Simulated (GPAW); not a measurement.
Input of the run:

run.py:
```python
from ase.calculators.mixing import SumCalculator
from ase.dft.bandgap import bandgap
from ase.io import read, write
from ase.units import GPa
from dftd4.ase import DFTD4
from gpaw import GPAW, PW

atoms = read('POSCAR')

calc = GPAW(mode=PW(800),
            xc='PBE',
            kpts={'size': (8, 8, 8), 'gamma': True},
            occupations={'name': 'fermi-dirac', 'width': 0.1},
            nbands=16,
            convergence={'density': 1e-05, 'energy': 1e-05},
            maxiter=150,
            txt='gpaw.txt')
atoms.calc = SumCalculator([calc, DFTD4(method='pbe')])
energy = atoms.get_potential_energy()
forces = atoms.get_forces()
stress = atoms.get_stress()
calc.write('gs.gpw')
write('result.traj', atoms)
print(f'Energy: {energy:.6f} eV')
print('Forces (eV/A):')
print(forces.round(4))
print('Stress (GPa):', (stress / GPa).round(3))
print('Fermi level:', round(calc.get_fermi_level(), 4), 'eV')
print(f'Gap: {bandgap(calc)[0]:.4f} eV, direct: {bandgap(calc, direct=True)[0]:.4f} eV')

path = atoms.cell.bandpath('GXWKGLUWLK,UX', npoints=80, eps=1e-4)
bs_calc = calc.fixed_density(kpts=path, symmetry='off', nbands=28,
                             convergence={'bands': 'CBM+6.0', 'eigenstates': 1e-6}, txt='bands.txt')
bs = bs_calc.band_structure()
bs.write('bs.json')
print(f'Gap on the path: {bandgap(bs_calc)[0]:.4f} eV')
```

POSCAR:
```
MgSe
1.0
    0.0000000000      2.9689276950      2.9689276950
    2.9689276950      0.0000000000      2.9689276950
    2.9689276950      2.9689276950      0.0000000000
Se Mg
1 1
Direct
    0.2500000000      0.2500000000      0.2500000000
    0.0000000000      0.0000000000      0.0000000000
```

System: zincblende MgSe, space group F-43m, 2 atoms in the primitive cell, the cell as VASP's run set it.

GPAW 26.7.0; PBE with D4 dispersion, GPAW PAW data sets (gpaw-data 1.2.1), no spin polarisation, no spin-orbit coupling, 8×8×8 k mesh, 800 eV cutoff.

Predict the main features of the band structure and density of states. The path is Γ–X–W–K–Γ–L–U–W–L–K|U–X.

The bands leave a gap. The gap along this path is 2.68 eV and direct: both edges lie at Γ. Three bands meet at the valence-band top at Γ: it is triply degenerate (spin aside). The top valence band spans 1.4 eV and the lowest conduction band 2.9 eV. The direct gaps are 6.61 eV at W, 5.20 eV at K and 4.55 eV at X.

Spin-orbit coupling is left out, which matters for Se. LDA, GGA and most meta-GGA functionals understate gaps. The cell comes from a database of computed structures, and whether it is the stable form of this composition wasn't checked.

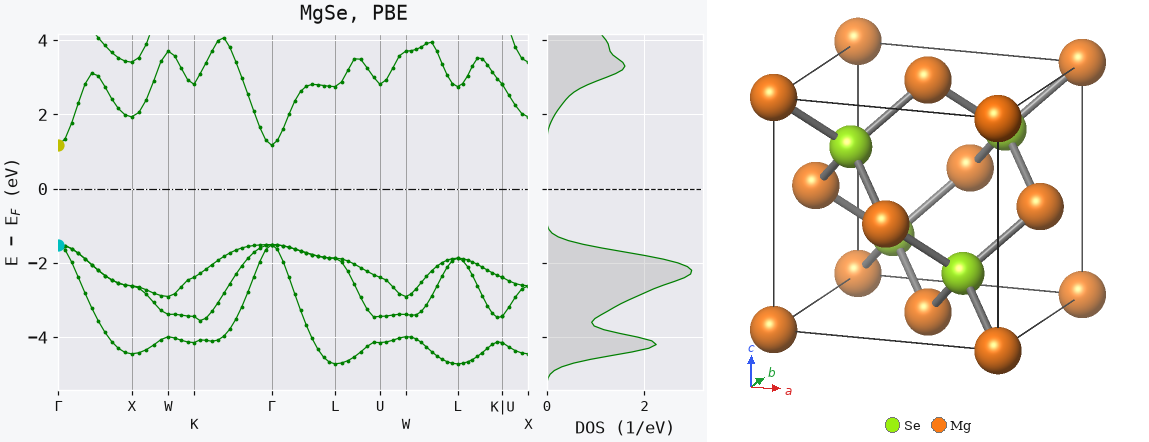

Band structure and density of states, beside the structure. Energies are counted from the Fermi level. The DOS curve is built from the levels of the k mesh with Gaussians 0.55 eV wide, which also blur the band edges; ripples of that width can come from the mesh.

Time and hardware: the PBE+D4 band structure behind this (2 atoms in its input) took 69 s on one thread of Arm Neoverse V2. The host was shared, so the time is rough.
